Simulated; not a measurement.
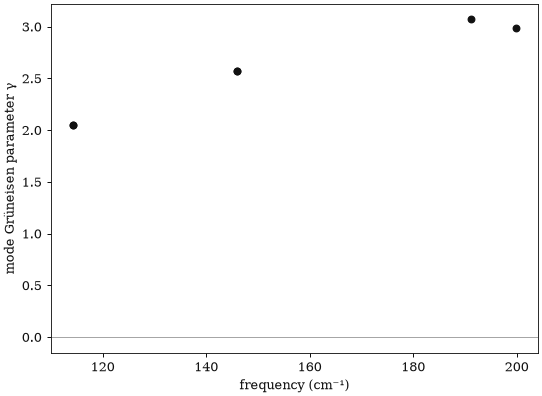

Plotted: mode Grüneisen parameters against frequency.

Computed with an electronic-structure code: mode Grüneisen parameters, minus d ln(frequency) over d ln(volume), from cells at 0.98 and 1.02 times the rest volume with shape and atoms relaxed, modes matched by rank; plane waves with PAW datasets, Γ-centred k mesh. Level: PBEsol, no spin polarisation.

**For which of these solids was it computed?**
A. WC, P-6m2 (No. 187), 10.3 Å³/atom
B. Au, Fm-3m (No. 225), 17.0 Å³/atom
C. Ir, Fm-3m (No. 225), 14.1 Å³/atom

C, Ir: modes from 114.2 to 199.9 cm⁻¹. The others give: Au, modes from 59.0 to 152.7 cm⁻¹; WC, modes from 590.8 to 622.3 cm⁻¹.

For Au, limits of the calculation: metal sensitive to the k mesh.

For Ir, limits of the calculation: metal sensitive to the k mesh.

For WC, limits of the calculation: metal sensitive to the k mesh.

Run times: 18 timed runs behind this took 1.4 to 53 s of wall time each (median 28 s), on one thread of Intel Xeon 6975P-C (Granite Rapids). The hosts were shared with other jobs. The program was a development build.
